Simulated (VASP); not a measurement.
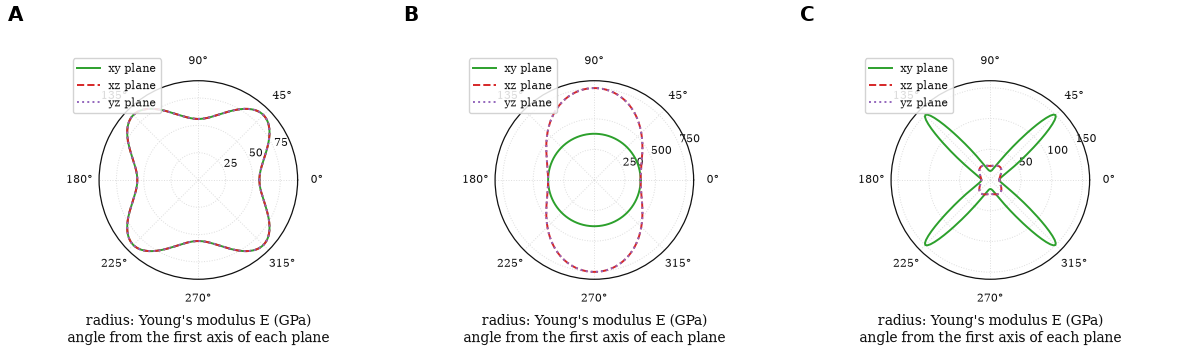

Each panel shows the Young's modulus as a function of direction in the xy, xz and yz planes for one of these solids: InP, F-43m (No. 216), 26.4 Å³/atom; SnO, P4/nmm (No. 129), 18.9 Å³/atom; TaN, P6_3/mmc (No. 194), 10.9 Å³/atom.

Computed with VASP 6.6.1: plane-wave DFT, no spin polarisation; elastic constants in Voigt order on the axes of the given cell. Level: PBE.

Question: Which panel belongs to which solid?

Answer: A is InP (E along x, y, z: 55.9, 55.9, 55.9 GPa); B is TaN (E along x, y, z: 378, 378, 752 GPa); C is SnO (E along x, y, z: 14.7, 14.7, 22.8 GPa).

Timing: 3 timed runs behind this (PBE elastic-constant; inputs of 2 to 4 atoms) needed 12 to 23 min of wall time each, on one MPI rank of various AMD EPYC and Intel Xeon processors. The hosts were shared, so the times are rough.
